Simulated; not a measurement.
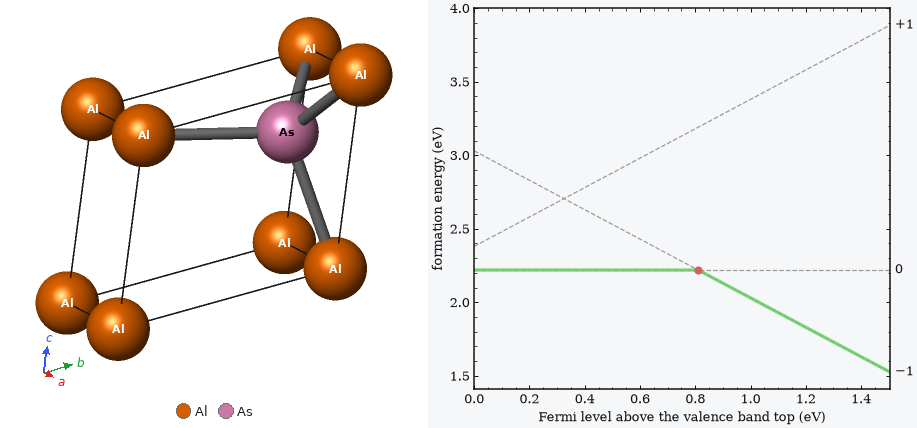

Computed with an electronic-structure code: charge states of a point defect in a periodic supercell, each relaxed, energies over the elements' standard states with the Fermi level at the host's valence band top, point-charge and potential alignment terms added, no band filling term, levels over that top; plane waves with PAW datasets; energies extrapolated to zero smearing. Level: PBE, allowed.

```json
{"setting": "host atoms in supercell", "value": "32"}
{"setting": "wave cutoff", "value": "420 eV"}
{"setting": "k mesh", "value": "2×2×2"}
{"setting": "occupations", "value": "Gaussian"}
{"setting": "smearing width", "value": "0.01 eV"}
{"setting": "k shift", "value": "(0.5, 0.5, 0.5) (mesh steps)"}
{"setting": "start displacement", "value": "0 Å"}
{"setting": "defect kind", "value": "substitution"}
{"setting": "removed element", "value": "Al"}
{"setting": "added element", "value": "Fe"}
{"setting": "defect place", "value": "(0, 0, 0) (fraction of the host cell vector)"}
{"setting": "host gap", "value": "1.504 eV"}
{"setting": "static dielectric xx yy zz", "value": "(11.56, 11.56, 11.56)"}
```

Cell as given: a = 4.050 Å, b = 4.050 Å, c = 4.050 Å, α = 60.00°, β = 60.00°, γ = 60.00°; 2 atoms.

Formation energy of each charge state against the Fermi level for substitution (removed Al, added Fe) in AlAs. The thick line follows the lowest charge state; the axis spans the host's computed gap. The cell is drawn beside the plot.

The stable charge changes at 0.81 eV (0/−1) above the valence band top. Of the charges run, the lowest is 0 at the valence band top, 0 at mid-gap and −1 at the conduction band bottom, 1.50 eV higher. With the Fermi level at mid-gap the formation energy is 2.2 eV against the elements' standard states.

Note: a crossing between the sampled k points may be missed; charged cell in a neutralising background; coarse k mesh; narrow smearing for a metal; potential alignment in doubt; small supercell; symmetry that the supercell leaves at the site kept.

Wall times with 32 atoms in the input: PBE single point, 13 s on 4 threads of Arm Neoverse V1; PBE relaxation (3 runs), 51 to 57 s each on 4 threads of AMD EPYC 9R14 (Zen 4). Launch command: `dft run input.yaml --threads 4 --pin off --max-ram 6144MiB --backend cpu --events-out ev --progress --plain --runs-dir out`. The times give a sense of scale, and aren't a controlled comparison. The machines were shared with other jobs. The program was a development build.
